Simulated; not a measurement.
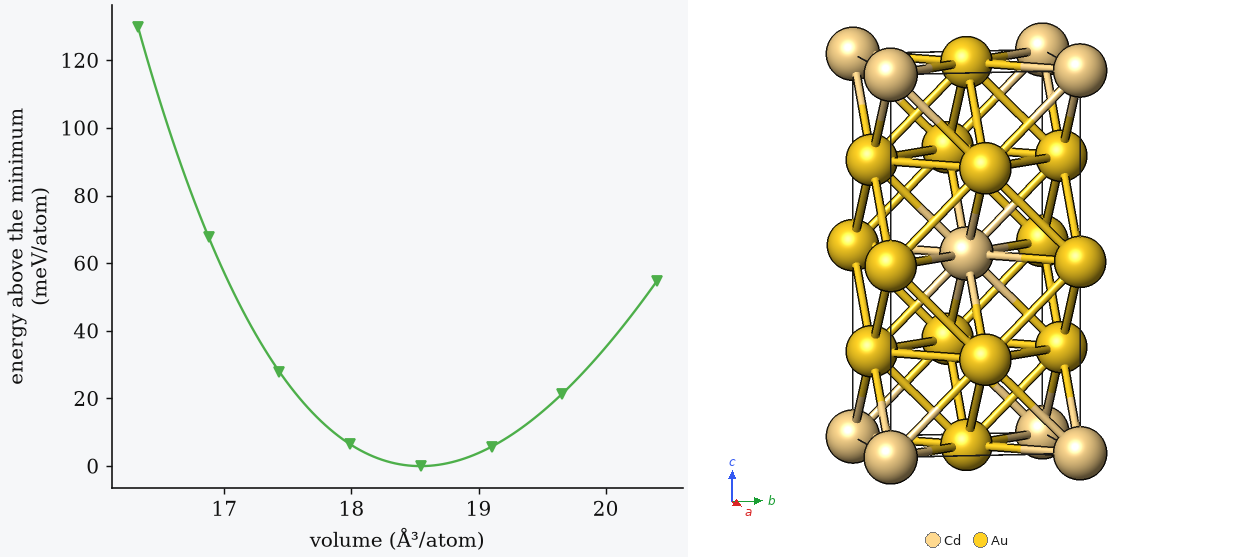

The figure shows the energy above the minimum against volume for CdAu₃, space group I4/mmm (No. 139). The conventional cell is drawn beside the plot.

Starting cell:
```cif
data_structure
_symmetry_space_group_name_H-M 'P 1'
_symmetry_Int_Tables_number 1
_cell_length_a 5.1404
_cell_length_b 5.1404
_cell_length_c 5.1404
_cell_angle_alpha 131.696
_cell_angle_beta 131.696
_cell_angle_gamma 70.709
_cell_volume 74.18
loop_
_atom_site_label
_atom_site_type_symbol
_atom_site_fract_x
_atom_site_fract_y
_atom_site_fract_z
_atom_site_occupancy
Cd1 Cd 0.00000 0.00000 0.00000 1
Au1 Au 0.75000 0.25000 0.50000 1
Au2 Au 0.25000 0.75000 0.50000 1
Au3 Au 0.50000 0.50000 0.00000 1
```

Computed with an electronic-structure code: third-order Birch-Murnaghan fit to density functional energies at scaled volumes of the given relaxed cell, shape and atoms relaxed at each volume (as far as symmetry leaves them free); energies count from the fitted minimum; plane waves with PAW datasets, Γ-centred k mesh. Level: PBE, no spin polarisation.

wave cutoff 420 eV; k mesh 14×14×14; occupations Gaussian; smearing width 0.1 eV.

From this curve and the settings, what does the calculation give for the pressure at the same points?

The pressure falls from 21.64 GPa at volume 16.320 Å³/atom to −8.42 GPa at 20.401 Å³/atom, and changes sign near 18.54 Å³/atom.

```json
{"volume (Å³/atom)": "16.320", "pressure (GPa)": "21.64"}
{"volume (Å³/atom)": "16.877", "pressure (GPa)": "14.49"}
{"volume (Å³/atom)": "17.433", "pressure (GPa)": "8.64"}
{"volume (Å³/atom)": "17.990", "pressure (GPa)": "3.88"}
{"volume (Å³/atom)": "18.546", "pressure (GPa)": "-0.01"}
{"volume (Å³/atom)": "19.102", "pressure (GPa)": "-3.18"}
{"volume (Å³/atom)": "19.659", "pressure (GPa)": "-5.75"}
{"volume (Å³/atom)": "20.401", "pressure (GPa)": "-8.42"}
```

Wall-clock times with 4 atoms in the input, where recorded: PBE fixed-volume relaxation (7 runs), 41 to 57 s each on one thread (processor not recorded); PBE cell relaxation, 47 s on 2 threads of AMD EPYC 9R45 (Zen 5). Each time covers all that its run computed. Some hosts were shared, so the times are rough. The program was a development build.
